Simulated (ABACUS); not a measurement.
## Electronic-structure run, with input and output: Sn (part 2 of 3)

Continued. System: Sn (2 atoms in the cell). Method: Kohn-Sham DFT of a periodic cell, PBE, spin-orbit coupling, PseudoDojo NC FR 0.4 PBE stringent, no spin polarisation (ABACUS 3.10.1); cutoff 1401.39 eV, 4×4×4 k-mesh, fermi-dirac of 0.05 eV. The structure derives from an entry of the Crystallography Open Database.

Geometry of the input (Å; fractional positions):
```
0.0000  3.2333  3.2333
3.2333  0.0000  3.2333
3.2333  3.2333  0.0000
Sn 0.7500  0.7500  0.7500
Sn 0.5000  0.5000  0.5000
```

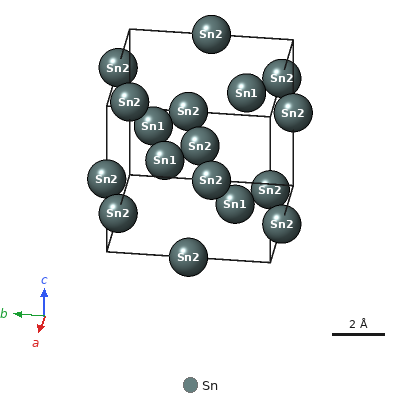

The input geometry (spheres-only view of the cell 4 times as large as that of the calculation, set on its symmetry axes, seen at an oblique angle; atoms are numbered from 1 in the order of the input).

Log, continued
```
 STATE ENERGY(eV) AND OCCUPATIONS    NSPIN == 4
 1/64 kpoint (Cartesian) = 0.0000 0.0000 0.0000 (1992 pws)
       1       -119.715      0.0156250
       2       -119.715      0.0156250
       3       -119.712      0.0156250
       4       -119.712      0.0156250
       5       -80.6135      0.0156250
       6       -80.6135      0.0156250
       7       -80.6032      0.0156250
       8       -80.6032      0.0156250
       9       -73.1615      0.0156250
      10       -73.1615      0.0156250
      11       -73.1615      0.0156250
      12       -73.1615      0.0156250
      13       -73.1495      0.0156250
      14       -73.1495      0.0156250
      15       -73.1495      0.0156250
      16       -73.1495      0.0156250
      17       -12.4337      0.0156250
      18       -12.4337      0.0156250
      19       -12.4337      0.0156250
      20       -12.4337      0.0156250
      21       -12.3334      0.0156250
      22       -12.3334      0.0156250
      23       -12.3334      0.0156250
      24       -12.3334      0.0156250
      25       -11.5356      0.0156250
      26       -11.5356      0.0156250
      27       -11.3159      0.0156250
      28       -11.3159      0.0156250
      29       -11.3159      0.0156250
      30       -11.3159      0.0156250
      31       -11.2606      0.0156250
      32       -11.2606      0.0156250
      33       -11.2606      0.0156250
      34       -11.2606      0.0156250
      35       -11.1447      0.0156250
      36       -11.1447      0.0156250
      37      -0.872536      0.0156250
      38      -0.872536      0.0156250
      39        9.32281      0.0156237
      40        9.32281      0.0156237
      41        9.45514      0.0156071
      42        9.45514      0.0156071
      43        10.0995    3.43863e-05
      44        10.0995    3.43863e-05
      45        10.0995    3.43863e-05
      46        10.0995    3.43863e-05
      47        11.6888    5.39991e-19
      48        11.6888    5.39991e-19
      49        12.1666    3.82089e-23
      50        12.1666    3.82089e-23
      51        12.1666    3.82089e-23
      52        12.1666    3.82089e-23
      53        15.4558    1.02935e-51
      54        15.4558    1.02935e-51
      55        17.7832    6.27575e-72
      56        17.7832    6.27575e-72
      57        17.7832    6.27575e-72
      58        17.7832    6.27575e-72
      59        19.2065    2.71932e-84
      60        19.2065    2.71932e-84
      61        19.4011    5.54927e-86
      62        19.4011    5.54927e-86
      63        19.4011    5.54927e-86
      64        19.4011    5.54927e-86
      65        29.1056        0.00000
      66        29.1056        0.00000

 2/64 kpoint (Cartesian) = -0.038660 0.038660 0.038660 (2014 pws)
       1       -119.715      0.0156250
       2       -119.715      0.0156250
       3       -119.712      0.0156250
       4       -119.712      0.0156250
       5       -80.6115      0.0156250
       6       -80.6115      0.0156250
       7       -80.6081      0.0156250
       8       -80.6081      0.0156250
       9       -73.1634      0.0156250
      10       -73.1634      0.0156250
      11       -73.1608      0.0156250
      12       -73.1608      0.0156250
      13       -73.1508      0.0156250
      14       -73.1508      0.0156250
      15       -73.1485      0.0156250
      16       -73.1485      0.0156250
      17       -12.4395      0.0156250
      18       -12.4395      0.0156250
      19       -12.4188      0.0156250
      20       -12.4188      0.0156250
      21       -12.3474      0.0156250
      22       -12.3474      0.0156250
      23       -12.3246      0.0156250
      24       -12.3246      0.0156250
      25       -11.5008      0.0156250
      26       -11.5008      0.0156250
      27       -11.3681      0.0156250
      28       -11.3681      0.0156250
      29       -11.3438      0.0156250
      30       -11.3438      0.0156250
      31       -11.2290      0.0156250
      32       -11.2290      0.0156250
      33       -11.2238      0.0156250
      34       -11.2238      0.0156250
      35       -11.1604      0.0156250
      36       -11.1604      0.0156250
      37      -0.282251      0.0156250
      38      -0.282251      0.0156250
      39        5.75912      0.0156250
      40        5.75912      0.0156250
      41        8.91356      0.0156250
      42        8.91356      0.0156250
      43        9.33339      0.0156234
      44        9.33339      0.0156234
      45        10.2317    2.44764e-06
      46        10.2317    2.44764e-06
      47        12.7776    1.88505e-28
      48        12.7776    1.88505e-28
      49        13.0769    4.73494e-31
      50        13.0769    4.73494e-31
      51        14.5635    5.80305e-44
      52        14.5635    5.80305e-44
      53        17.3488    3.71630e-68
      54        17.3488    3.71630e-68
      55        17.4042    1.22862e-68
      56        17.4042    1.22862e-68
      57        17.4205    8.87136e-69
      58        17.4205    8.87136e-69
      59        19.7177    9.87412e-89
      60        19.7177    9.87412e-89
      61        23.7236        0.00000
      62        23.7236        0.00000
      63        23.8556        0.00000
      64        23.8556        0.00000
      65        25.2617        0.00000
      66        25.2617        0.00000

 3/64 kpoint (Cartesian) = -0.077319 0.077319 0.077319 (2023 pws)
       1       -119.714      0.0156250
       2       -119.714      0.0156250
       3       -119.713      0.0156250
       4       -119.713      0.0156250
       5       -80.6105      0.0156250
       6       -80.6105      0.0156250
       7       -80.6091      0.0156250
       8       -80.6091      0.0156250
       9       -73.1649      0.0156250
      10       -73.1649      0.0156250
      11       -73.1564      0.0156250
      12       -73.1564      0.0156250
      13       -73.1545      0.0156250
      14       -73.1545      0.0156250
      15       -73.1476      0.0156250
      16       -73.1476      0.0156250
      17       -12.4439      0.0156250
      18       -12.4439      0.0156250
      19       -12.3932      0.0156250
      20       -12.3932      0.0156250
      21       -12.3720      0.0156250
      22       -12.3720      0.0156250
      23       -12.3173      0.0156250
      24       -12.3173      0.0156250
      25       -11.4452      0.0156250
      26       -11.4452      0.0156250
      27       -11.4241      0.0156250
      28       -11.4241      0.0156250
      29       -11.3607      0.0156250
      30       -11.3607      0.0156250
      31       -11.2083      0.0156250
      32       -11.2083      0.0156250
      33       -11.1932      0.0156250
      34       -11.1932      0.0156250
      35       -11.1882      0.0156250
      36       -11.1882      0.0156250
      37       0.765589      0.0156250
      38       0.765589      0.0156250
      39        3.46119      0.0156250
      40        3.46119      0.0156250
      41        8.45762      0.0156250
      42        8.45762      0.0156250
      43        8.87231      0.0156250
      44        8.87231      0.0156250
      45        9.84880     0.00389210
      46        9.84880     0.00389210
      47        12.9736    3.73852e-30
      48        12.9736    3.73852e-30
      49        13.1799    6.04193e-32
      50        13.1799    6.04193e-32
      51        16.4070    5.63238e-60
      52        16.4070    5.63238e-60
      53        18.7789    1.40876e-80
      54        18.7789    1.40876e-80
      55        19.0843    3.13492e-83
      56        19.0843    3.13492e-83
      57        20.0261        0.00000
      58        20.0261        0.00000
      59        20.3052        0.00000
      60        20.3052        0.00000
      61        20.3404        0.00000
      62        20.3404        0.00000
      63        20.3793        0.00000
      64        20.3793        0.00000
      65        25.1788        0.00000
      66        25.1788        0.00000

 4/64 kpoint (Cartesian) = -0.11598 0.11598 0.11598 (2026 pws)
       1       -119.715      0.0156250
       2       -119.715      0.0156250
       3       -119.712      0.0156250
       4       -119.712      0.0156250
       5       -80.6115      0.0156250
       6       -80.6115      0.0156250
       7       -80.6081      0.0156250
       8       -80.6081      0.0156250
       9       -73.1634      0.0156250
      10       -73.1634      0.0156250
      11       -73.1608      0.0156250
      12       -73.1608      0.0156250
      13       -73.1508      0.0156250
      14       -73.1508      0.0156250
      15       -73.1485      0.0156250
      16       -73.1485      0.0156250
      17       -12.4395      0.0156250
      18       -12.4395      0.0156250
      19       -12.4188      0.0156250
      20       -12.4188      0.0156250
      21       -12.3474      0.0156250
      22       -12.3474      0.0156250
      23       -12.3246      0.0156250
      24       -12.3246      0.0156250
      25       -11.5008      0.0156250
      26       -11.5008      0.0156250
      27       -11.3681      0.0156250
      28       -11.3681      0.0156250
      29       -11.3438      0.0156250
      30       -11.3438      0.0156250
      31       -11.2290      0.0156250
      32       -11.2290      0.0156250
      33       -11.2238      0.0156250
      34       -11.2238      0.0156250
      35       -11.1604      0.0156250
      36       -11.1604      0.0156250
      37      -0.282251      0.0156250
      38      -0.282251      0.0156250
      39        5.75912      0.0156250
      40        5.75912      0.0156250
      41        8.91356      0.0156250
      42        8.91356      0.0156250
      43        9.33339      0.0156234
      44        9.33339      0.0156234
      45        10.2317    2.44764e-06
      46        10.2317    2.44764e-06
      47        12.7776    1.88505e-28
      48        12.7776    1.88505e-28
      49        13.0769    4.73494e-31
      50        13.0769    4.73494e-31
      51        14.5635    5.80305e-44
      52        14.5635    5.80305e-44
      53        17.3488    3.71630e-68
      54        17.3488    3.71630e-68
      55        17.4042    1.22862e-68
      56        17.4042    1.22862e-68
      57        17.4205    8.87136e-69
      58        17.4205    8.87136e-69
      59        19.7177    9.87412e-89
      60        19.7177    9.87412e-89
      61        23.7236        0.00000
      62        23.7236        0.00000
      63        23.8556        0.00000
      64        23.8556        0.00000
      65        25.2617        0.00000
      66        25.2617        0.00000

 5/64 kpoint (Cartesian) = 0.038660 -0.038660 0.038660 (2004 pws)
       1       -119.715      0.0156250
       2       -119.715      0.0156250
       3       -119.712      0.0156250
       4       -119.712      0.0156250
       5       -80.6115      0.0156250
       6       -80.6115      0.0156250
       7       -80.6081      0.0156250
       8       -80.6081      0.0156250
       9       -73.1634      0.0156250
      10       -73.1634      0.0156250
      11       -73.1608      0.0156250
      12       -73.1608      0.0156250
      13       -73.1508      0.0156250
      14       -73.1508      0.0156250
      15       -73.1485      0.0156250
      16       -73.1485      0.0156250
      17       -12.4395      0.0156250
      18       -12.4395      0.0156250
      19       -12.4188      0.0156250
      20       -12.4188      0.0156250
      21       -12.3474      0.0156250
      22       -12.3474      0.0156250
      23       -12.3246      0.0156250
      24       -12.3246      0.0156250
      25       -11.5008      0.0156250
      26       -11.5008      0.0156250
      27       -11.3681      0.0156250
      28       -11.3681      0.0156250
      29       -11.3438      0.0156250
      30       -11.3438      0.0156250
      31       -11.2290      0.0156250
      32       -11.2290      0.0156250
      33       -11.2238      0.0156250
      34       -11.2238      0.0156250
      35       -11.1604      0.0156250
      36       -11.1604      0.0156250
      37      -0.282251      0.0156250
      38      -0.282251      0.0156250
      39        5.75912      0.0156250
      40        5.75912      0.0156250
      41        8.91356      0.0156250
      42        8.91356      0.0156250
      43        9.33339      0.0156234
      44        9.33339      0.0156234
      45        10.2317    2.44764e-06
      46        10.2317    2.44764e-06
      47        12.7776    1.88505e-28
      48        12.7776    1.88505e-28
      49        13.0769    4.73494e-31
      50        13.0769    4.73494e-31
      51        14.5635    5.80305e-44
      52        14.5635    5.80305e-44
      53        17.3488    3.71630e-68
      54        17.3488    3.71630e-68
      55        17.4042    1.22862e-68
      56        17.4042    1.22862e-68
      57        17.4205    8.87136e-69
      58        17.4205    8.87136e-69
      59        19.7177    9.87412e-89
      60        19.7177    9.87412e-89
      61        23.7236        0.00000
      62        23.7236        0.00000
      63        23.8556        0.00000
      64        23.8556        0.00000
      65        25.2617        0.00000
      66        25.2617        0.00000

 6/64 kpoint (Cartesian) = 0.0000 0.0000 0.077319 (2008 pws)
       1       -119.715      0.0156250
       2       -119.715      0.0156250
       3       -119.713      0.0156250
       4       -119.713      0.0156250
       5       -80.6094      0.0156250
       6       -80.6094      0.0156250
       7       -80.6089      0.0156250
       8       -80.6089      0.0156250
       9       -73.1621      0.0156250
      10       -73.1621      0.0156250
      11       -73.1616      0.0156250
      12       -73.1616      0.0156250
      13       -73.1498      0.0156250
      14       -73.1498      0.0156250
      15       -73.1492      0.0156250
      16       -73.1492      0.0156250
      17       -12.4348      0.0156250
      18       -12.4348      0.0156250
      19       -12.4229      0.0156250
      20       -12.4229      0.0156250
      21       -12.3449      0.0156250
      22       -12.3449      0.0156250
      23       -12.3261      0.0156250
      24       -12.3261      0.0156250
      25       -11.4886      0.0156250
      26       -11.4886      0.0156250
      27       -11.3837      0.0156250
      28       -11.3837      0.0156250
      29       -11.3398      0.0156250
      30       -11.3398      0.0156250
      31       -11.2378      0.0156250
      32       -11.2378      0.0156250
      33       -11.2179      0.0156250
      34       -11.2179      0.0156250
      35       -11.1553      0.0156250
      36       -11.1553      0.0156250
      37     -0.0657083      0.0156250
      38     -0.0657083      0.0156250
      39        5.64975      0.0156250
      40        5.64975      0.0156250
      41        8.12017      0.0156250
      42        8.12017      0.0156250
      43        8.22836      0.0156250
      44        8.22836      0.0156250
      45        10.8246    1.73382e-11
      46        10.8246    1.73382e-11
      47        12.1957    2.13560e-23
      48        12.1957    2.13560e-23
      49        14.7228    2.39601e-45
      50        14.7228    2.39601e-45
      51        14.7799    7.64700e-46
      52        14.7799    7.64700e-46
      53        16.1888    4.42433e-58
      54        16.1888    4.42433e-58
      55        18.3600    6.12752e-77
      56        18.3600    6.12752e-77
      57        18.6405    2.24396e-79
      58        18.6405    2.24396e-79
      59        22.5217        0.00000
      60        22.5217        0.00000
      61        22.5329        0.00000
      62        22.5329        0.00000
      63        23.4189        0.00000
      64        23.4189        0.00000
      65        25.0796        0.00000
      66        25.0796        0.00000

[... levels at 58 further k points ...]

-------------------------------------------------------------------------------------------
       Total Magnetism (uB)                    x                    y                    z
-------------------------------------------------------------------------------------------
                        Sn1         0.0000000000         0.0000000000         0.0000000000
                        Sn2         0.0000000000         0.0000000000         0.0000000000
-------------------------------------------------------------------------------------------

-------------------------------------------------------------------------------------------
       Total Magnetism (uB)       Magnitude (uB)       Polar (degree)     Azimuth (degree)
-------------------------------------------------------------------------------------------
                        Sn1         0.0000000000                 -nan         0.0000000000
                        Sn2         0.0000000000                 -nan         0.0000000000
-------------------------------------------------------------------------------------------

 correction force for each atom along direction 1 is 1.80889e-13
 correction force for each atom along direction 2 is 1.70867e-13
 correction force for each atom along direction 3 is -1.67695e-13
------------------------------------------------------------------------------------------
 TOTAL-FORCE (eV/Angstrom)
------------------------------------------------------------------------------------------
                       Sn1         0.0000000000         0.0000000000         0.0000000000
                       Sn2         0.0000000000         0.0000000000         0.0000000000
------------------------------------------------------------------------------------------

----------------------------------------------------------------
 TOTAL-STRESS (KBAR)
----------------------------------------------------------------
        48.2195311919         0.0000000002         0.0000000002
         0.0000000002        48.2195311918        -0.0000000002
         0.0000000002        -0.0000000002        48.2195311921
----------------------------------------------------------------
 TOTAL-PRESSURE: 48.219531 KBAR

 --------------------------------------------
 !FINAL_ETOT_IS -12055.5934030564367276 eV
 --------------------------------------------
```

Standard output
```
ABACUS v3.10.1

               Atomic-orbital Based Ab-initio Computation at UStc

%%%%%%%%%%%%%%%%%%%%%%%%%%%%%%%%%%%%%%%%%%%%%%%%%%%%%%%%%%%%%%%%%%%%%%%%%%%%%%%%%%%%%%%%%%%%%%%%%%%%%%%%%
 Warning: the number of valence electrons in pseudopotential > 4 for Sn: [Kr] 4d10 5s2 5p2
 Pseudopotentials with additional electrons can yield (more) accurate outcomes, but may be less efficient.
 If you're confident that your chosen pseudopotential is appropriate, you can safely ignore this warning.
%%%%%%%%%%%%%%%%%%%%%%%%%%%%%%%%%%%%%%%%%%%%%%%%%%%%%%%%%%%%%%%%%%%%%%%%%%%%%%%%%%%%%%%%%%%%%%%%%%%%%%%%%

 UNIFORM GRID DIM        : 60 * 60 * 60
 UNIFORM GRID DIM(BIG)   : 20 * 20 * 20
 ---------------------------------------------------------
 Self-consistent calculations for electrons
 ---------------------------------------------------------
 SPIN    KPOINTS         PROCESSORS  THREADS     NBASE
 4       64              4           4           88
 ---------------------------------------------------------
 Use Systematically Improvable Atomic bases
 ---------------------------------------------------------
 ELEMENT ORBITALS        NBASE       NATOM       XC
 Sn      3s3p2d-8au      22          2
 ---------------------------------------------------------
 Initial plane wave basis and FFT box
 ---------------------------------------------------------
 -------------------------------------------
 SELF-CONSISTENT :
```

Launch command: `OMP_NUM_THREADS=1 mpirun -np 4 abacus > log`.
